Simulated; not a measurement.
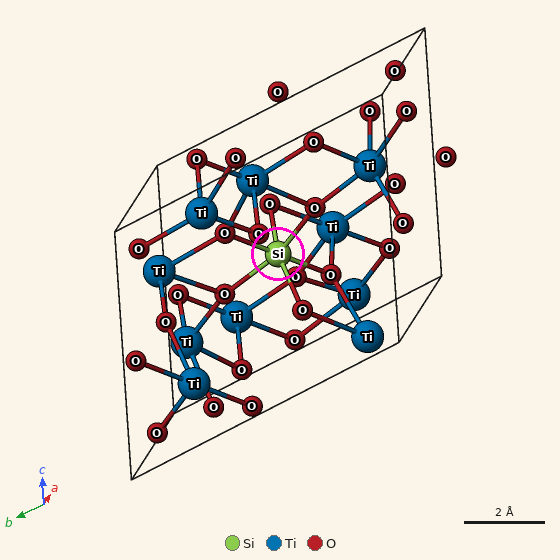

Ball-and-stick drawing of the structure, looking from a general direction. The parallelepiped is the supercell. The host is TiO2, in a cell of 30 sites, and the cell is neutral. A ring marks the defect's site.

> Name the defect and give its surroundings.

Silicon on a titanium site (a substitutional impurity). It is bonded to six O in a distorted octahedral arrangement at about 1.8 Å. Some metal-metal contacts may not be counted.

The atoms were relaxed in the host's cell with DFT PBE, scalar-relativistic, plane waves, PAW.

The PBE relaxation behind this (30 atoms in its input) took 35 s of wall time on 8 threads of Arm Neoverse V2, with a peak memory of 1.1 GiB. The machine was shared, and the program was a development build.
